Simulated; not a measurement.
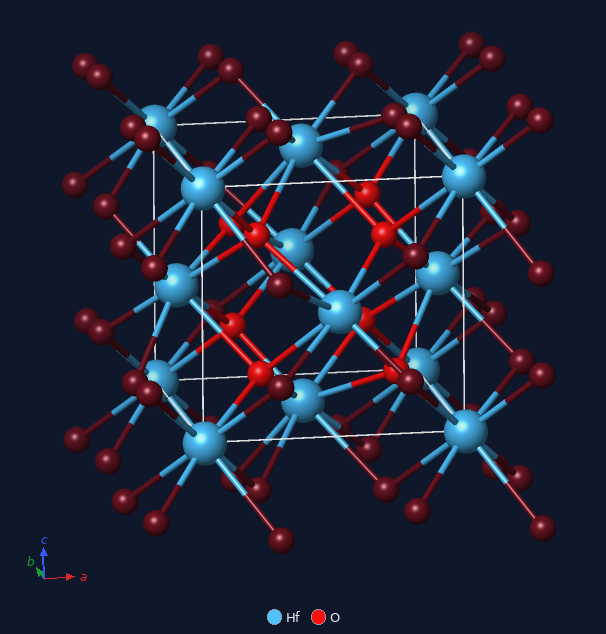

A ball-and-stick rendering, viewed slightly off an axis. The unit cell is outlined; an atom on or near a face, edge or corner is repeated at each equivalent position. Bonded atoms from the next cells complete the picture, in fainter colours.

- Its composition is HfO2.
- Symmetry: P1 (translations only).
- It is a distorted form of a face-centred cubic structure, space group Fm-3m (No. 225) within 0.60 Å: fluorite (CaF₂ type).
- In the cell are 4 Hf, 8 O, which makes 4 formula units.
- Each Hf atom is coordinated by eight O. O is surrounded by four Hf in a distorted tetrahedral arrangement. Not all metal-metal contacts are counted.
- The bonds build a three-dimensional framework.

The model was built from a structure as deposited in the Crystallography Open Database. The cell was then strained or its atoms displaced on purpose. It went into a calculation with the program.

At this level of theory the cell isn't at rest (stretched, at -14 GPa and force components up to 4.3 eV/Å), so its distances can differ from those at equilibrium, the more so the softer the solid.

The r2SCAN single point behind this (12 atoms in its input) took 3 min on 2 threads of Intel Xeon Platinum 8259CL (Skylake/Cascade Lake), with a peak memory of 1.6 GiB. The host was shared, so the time is rough. The program was a development build.
